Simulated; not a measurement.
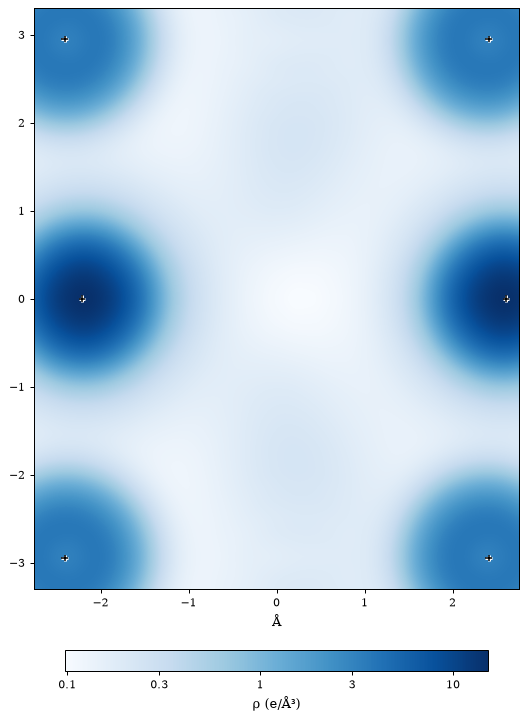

The valence charge density (pseudo) on a plane through atoms (crosses mark nuclei in the plane).

The calculation used DFT PBE, scalar-relativistic, plane waves, PAW.

Candidates:
A. YRh, a = 3.41 Å, b = 4.82 Å, c = 4.82 Å, α = 90.00°, β = 90.00°, γ = 90.00°. Space group Amm2; changed on purpose from its base cell (all Y atoms moved -0.200 Å, as atom 1 along Cartesian [1 -1 0]); not relaxed (largest force 0.8 eV/Å); computed pressure about 4 GPa in this cell; computed without spin polarisation.
B. Mg, a = 3.72 Å, b = 3.72 Å, c = 3.72 Å, α = 90.00°, β = 90.00°, γ = 90.00°. Space group Im-3m; a structure from a database of computed crystals, not necessarily the ambient phase; changed on purpose from its base cell (strained, and its atoms moved where the space group lets them); computed pressure about −3 GPa in this cell.

Which candidate gave the map?

Answer. Candidate A: YRh on the (110) plane of the conventional cell, which holds Y and Rh. Y–Rh (2.96 Å): ρ is about 0.22 e/Å³ halfway.

Run times: of two timed runs behind this (PBE single point), the shorter needed 2.8 s of wall time and the longer 38 s, on one thread (processor not recorded). Launch command of the longer: `dft run input.yaml --threads 1 --pin off --max-ram 1228MiB --backend cpu --events-out ev --progress --plain --runs-dir out`. The program was a development build.
